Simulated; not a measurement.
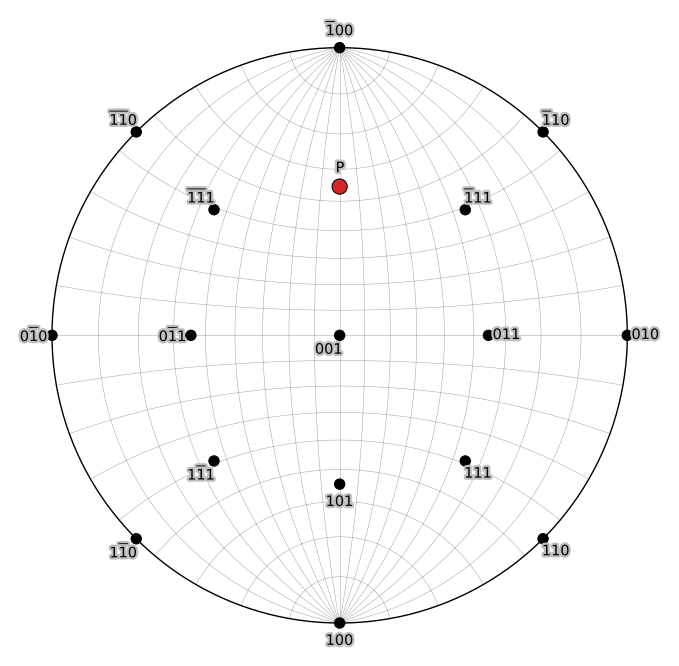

Stereographic projection of plane normals (upper hemisphere) centred on (0 0 1). Crystal: AlGaP2, coordinates from a relaxation with DFT PBE, scalar-relativistic, plane waves, PAW. The drawing is computed from the coordinates (standard cell, symmetry found to 0.002 Å).

a = 3.896 Å, b = 3.896 Å, c = 5.502 Å, α = 90.00°, β = 90.00°, γ = 90.00°.

> Index the pole marked P.

P is (−1 0 1), 54.7° from the centre.

> What is the angle between the normals of (0 1 1) and (0 −1 1), and what are their d_hkl = 1/|g|?

109.4°; d = 3.180 Å and 3.180 Å.

A run of the PBE cell relaxation behind this (4 atoms in its input) took 13 s (wall time) on one thread of AMD EPYC 9R45 (Zen 5), with a peak memory of 0.48 GiB. The host was shared, so the time is rough. The program was a development build.
